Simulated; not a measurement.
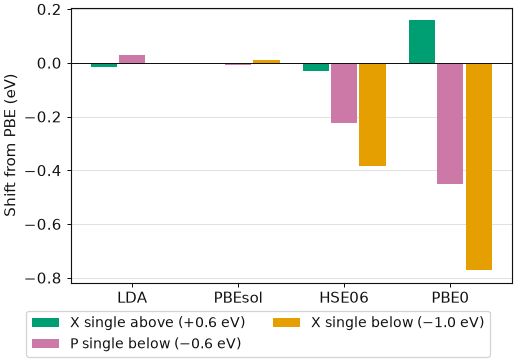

Levels near the Fermi level of Sb, space group I4/mmm, 1 atom in the primitive cell (a = 3.153 Å, c = 5.424 Å (tetragonal axes)), a metal, by five methods on one cell, as shifts from PBE. Each level is counted from the Fermi level of its run and named by k point, degeneracy (spin aside) and side; the legend gives its PBE energy. In reduced coordinates of the cell that was run, X is (0, 0, 0.5) and P is (0.25, 0.25, 0.25).

### Which method departs most from PBE, and how?

PBE0: it moves X single above by +0.16 eV, P single below by −0.45 eV and X single below by −0.77 eV. Exact exchange pushes filled levels down from the Fermi level and so widens the occupied bands. At these levels the other methods stay within 0.38 eV of PBE.

```csv
method,X single above (eV),P single below (eV),X single below (eV)
LDA,0.58,−0.59,−1.02
PBE,0.59,−0.62,−1.02
PBEsol,0.59,−0.62,−1.01
HSE06,0.56,−0.84,−1.41
PBE0,0.75,−1.07,−1.79
```

Settings. LDA: built-in PAW, 12×12×12 k mesh, 420 eV cutoff, Fermi-Dirac smearing of 0.05 eV. PBE: built-in PAW, 12×12×12 k mesh, 420 eV cutoff, Fermi-Dirac smearing of 0.05 eV. PBEsol: built-in PAW, 12×12×12 k mesh, 420 eV cutoff, Fermi-Dirac smearing of 0.05 eV. HSE06: built-in PAW, 8×8×8 k mesh, 420 eV cutoff, Fermi-Dirac smearing of 0.05 eV. PBE0: built-in PAW, 8×8×8 k mesh, 420 eV cutoff, Fermi-Dirac smearing of 0.05 eV. No run carries moments or holds spin-orbit coupling.

Spin-orbit coupling is left out, which matters for Sb. This isn't the form of Sb at room conditions, which is rhombohedral. LDA, PBEsol, HSE06 and PBE0: the PAW data sets were made with another functional. HSE06 and PBE0: the k mesh is thin for exact exchange. PBE0: unscreened exact exchange wrongly thins out the states at the Fermi level of a metal. The meshes or smearings differ, which moves the Fermi levels.

Wall times: PBE single point, 2.2 s on 2 threads; PBEsol band structure, 3.1 s on 2 threads; LDA band structure, 3.5 s on 2 threads; HSE06 single point, 21 s on one NVIDIA H100 GPU, with 2 threads; PBE0 single point, 28 s on one NVIDIA H100 GPU, with 2 threads. They ran on 2 threads of various AMD EPYC, Arm Neoverse and Intel Xeon processors, plus one NVIDIA H100 GPU for 2 of the runs. Each time covers all that its run computed. The hosts were shared, so the times are rough. The program was a development build.
